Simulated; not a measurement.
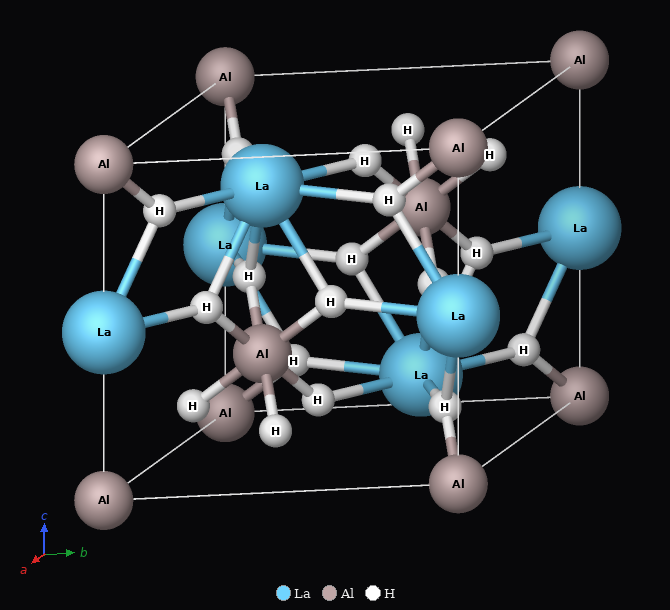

This ball-and-stick model is shown slightly off an axis. One conventional unit cell is framed, with atoms on its boundary repeated.

LaAlH$_{6}$, space group R-3m (No. 166), a = 6.523 Å, b = 6.523 Å, c = 6.297 Å, α = 90.00°, β = 90.00°, γ = 120.00°. The model was built from a structure listed in the Materials Project. Earlier steps of the study, as a rule a relaxation of our own, may have changed the cell and positions, so they can lie some per cent off the listed ones. The program was used for an electronic-structure calculation on it.

This one geometry was computed with an electronic-structure code (DFT, plane waves, PAW) at five levels of theory: PBE, PBE with spin-orbit coupling, HSE06, PBE0 and r2SCAN. It was relaxed beforehand with r2SCAN.

Question: How does the band gap change with the level of theory?

Answer: PBE with spin-orbit coupling: a gap of 2.49 eV, indirect; PBE: a gap of 2.49 eV, indirect; r2SCAN: a gap of 2.95 eV, indirect; HSE06: a gap of 3.36 eV, indirect; PBE0: a gap of 4.07 eV, indirect.

Question: Collect the results in a table.

Answer:
| level | cutoff (eV) | k-mesh of the run's cell | gap (eV) | pressure (GPa) |
| --- | --- | --- | --- | --- |
| PBE | 420 | 6×6×6 | 2.49 | 0.7 |
| PBE with spin-orbit coupling | 420 | 6×6×6 | 2.49 | 0.7 |
| HSE06 | 420 | 4×4×4 | 3.36 | -0.4 |
| PBE0 | 420 | 4×4×4 | 4.07 | -0.3 |
| r2SCAN | 500 | 6×6×6 | 2.95 | 0.0 |

Gaps are taken on the k-mesh, the band path or extra points of each run.

Cost: 5 timed runs behind this (inputs of 8 atoms) needed 0.54 to 14 s of wall time each (median 1.7 s), on 4 threads of AMD EPYC 9R45 (Zen 5). For example: PBE band structure, 0.54 s; r2SCAN single point, 0.96 s; PBE0 single point, 13 s; HSE06 single point, 14 s. This isn't a like-for-like benchmark. The hosts were shared, so the times are rough. The program was a development build.
